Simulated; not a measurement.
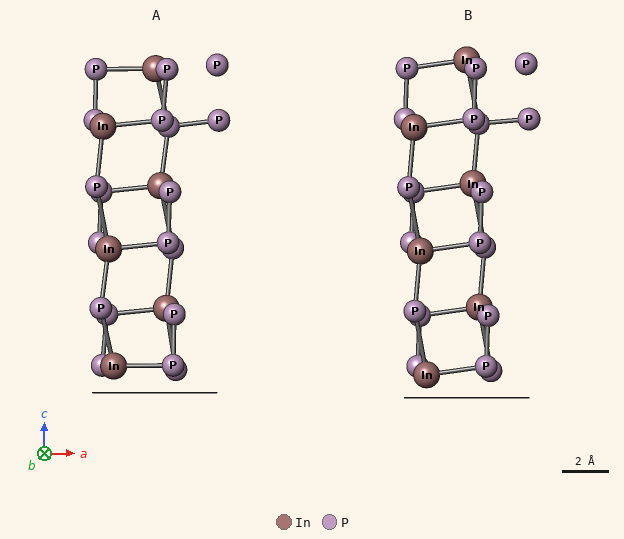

Two geometries of a slab of composition InP3 (cut from the R-3m phase), drawn at one scale. One is the start of a relaxation, the other its converged end. The picture is a ball-and-stick view of the cell of the calculation, outlined in the plane, without the vacuum (origin shifted), seen along the b axis.

Level of theory: DFT PBEsol, scalar-relativistic, plane waves, PAW. Set-up: plane-wave cutoff 420 eV; k-point mesh 7 × 7 × 1; occupations gaussian; smearing width 0.1 eV; no spin polarisation; dipole correction; atoms relaxed in a fixed cell; force threshold 0.02 eV/Å; at most 60 steps.

> Which one is relaxed?

Structure A is the relaxed one. Case: (1 0 1) slab, atoms relaxed. The slab is the (1 0 1) face of InP3. The largest moves relative to the layer's centre, 0.39 Å, are those of In atoms. Largest moves by element: In 0.39 Å, P 0.20 Å. The cell doesn't change. Among the contacts that change: In–P 2.867 → 2.639 Å, In–P 2.867 → 2.738 Å, In–P 2.867 → 2.821 Å, In–P 2.637 → 2.611 Å. Among the angles between lasting bonds that change: In–P–P 99.9° → 91.1°, P–In–P 91.3° → 99.7°, In–P–P 94.8° → 88.2°. The energy falls by 0.506 eV per cell of the calculation in 4 geometry steps. The largest force component goes from 0.93 to 0.019 eV/Å. Cost: 9 min on 2 threads of Intel(R) Xeon(R) Platinum 8259CL CPU @ 2.50GHz (Skylake/Cascade Lake), with other jobs on the host, peak memory 2 GiB.
